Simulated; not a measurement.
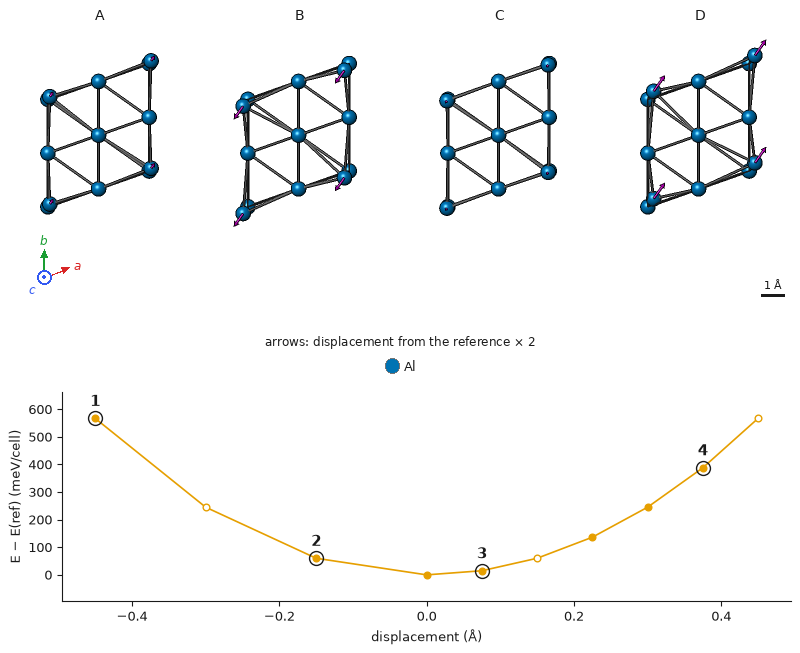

A crystal of Al (Fm-3m): an Al atom (one in each cell of 8 atoms) is moved towards the nearest copy of atom 8 (Al) at 3.983 Å, all else fixed. The frames are shuffled; the numbered points of the plot belong to them. Hollow markers are points alike by symmetry, not computed again. A ball-and-stick model of the cell of the calculation, seen along the c axis. Purple arrows: displacements from the reference.

The calculation used DFT PBE+D3(BJ), scalar-relativistic, plane waves, PAW. Settings: plane-wave cutoff 420 eV; k-point mesh 14 × 14 × 14; occupations gaussian; smearing width 0.15 eV; no spin polarisation. Energies (free energies at the smearing named) are counted from the relaxed crystal.

### Match the frames to the points.

Point 1 is frame D (the displacement −0.45 Å, 567 meV/cell); 2 is frame A (the displacement −0.15 Å, 60 meV/cell); 3 is frame C (the displacement 0.075 Å, 15 meV/cell); 4 is frame B (the displacement 0.375 Å, 388 meV/cell). The lowest computed point lies at the displacement 0.00 Å (0 meV/cell). A fit over the points gives a curvature at zero of about 5.3 eV/Å². The well is symmetric. At the highest point the shortest interatomic distance is 2.52 Å, against 2.82 Å in the reference. The distortion takes the space group from Fm-3m to I4mm.

Run times: 7 of the runs behind this (PBE+D3(BJ) single point; inputs of 8 atoms) took 4.5 to 16 s of wall time each (median 12 s), on one thread of AMD EPYC 9R45 (Zen 5). Launch command: `dft run input.yaml --threads 1 --pin off --max-ram 2560MiB --backend cpu --events-out ev --progress --plain --runs-dir out`. The hosts were shared, and the program was a development build.
